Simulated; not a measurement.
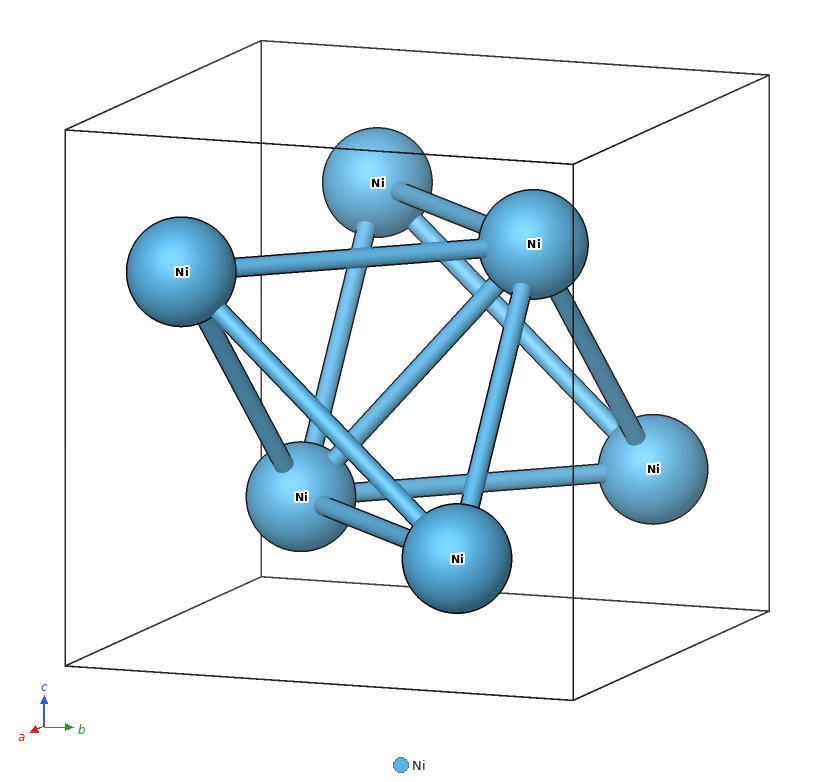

View slightly off an axis, drawn as a ball-and-stick model. The wireframe shows the conventional unit cell. Cell: a = 3.52 Å, b = 3.52 Å, c = 3.52 Å, α = 90.00°, β = 90.00°, γ = 90.00°.

The cell started as a structure as deposited in the Crystallography Open Database. The cell was then strained or its atoms displaced on purpose. It was the input of a calculation with the program.

What is this?

The element is nickel. Its lattice is base-centred orthorhombic, its space group Cmcm (No. 63). The cell holds four atoms. The Ni atoms are each bonded to twelve Ni in a distorted cuboctahedral arrangement at about 2.4 to 2.6 Å. The bonds build a three-dimensional framework.

Level of theory: DFT PBE, scalar-relativistic, plane waves, PAW. Settings were a plane-wave cutoff of 420 eV, k-points about 0.11 Å⁻¹ apart, Gaussian smearing of 0.15 eV, collinear spins.

Which atoms carry magnetic moments in this run, and how do they order?

The state reached is ferromagnetic. Sizes: Ni 0.7 μB; net moment 1.3 μB in the run's cell of 2 atoms.

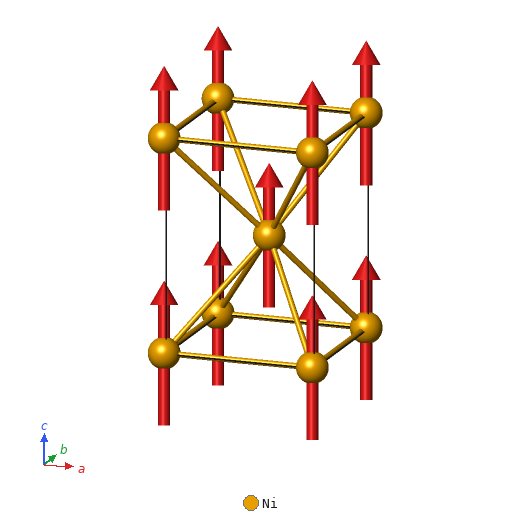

Site moments above 0.25 μB as arrows, small induced ones on non-metal atoms left out (red along the largest or up, blue against, purple across). The run's cell of 2 atoms is drawn, so axes and origin can differ from the first picture.

Is it conducting or gapped at this level?

A metal: bands cross the Fermi level.

Is the structure relaxed at this level of theory?

No. The largest force is 0.73 eV/Å, on Ni. The pressure is 1.4 GPa. The stress isn't hydrostatic: its largest component is 2.6 GPa in size.

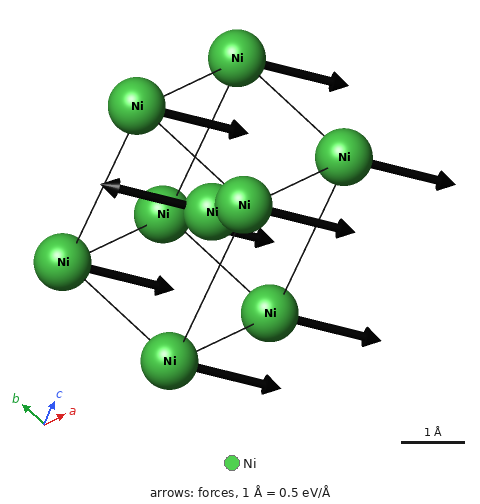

The forces as arrows. The run's cell of 2 atoms is drawn, so axes and origin can differ from the first picture.

The PBE single point behind this (2 atoms in its input) needed 64 s on 2 threads of Intel Xeon at 2.7 GHz, with a peak memory of 1.4 GiB. Launch command: `dft run input.yaml --threads 2 --pin off --max-ram 5120MiB --backend cpu --events-out ev --progress --plain --runs-dir out`. The host was shared, and the program was a development build.
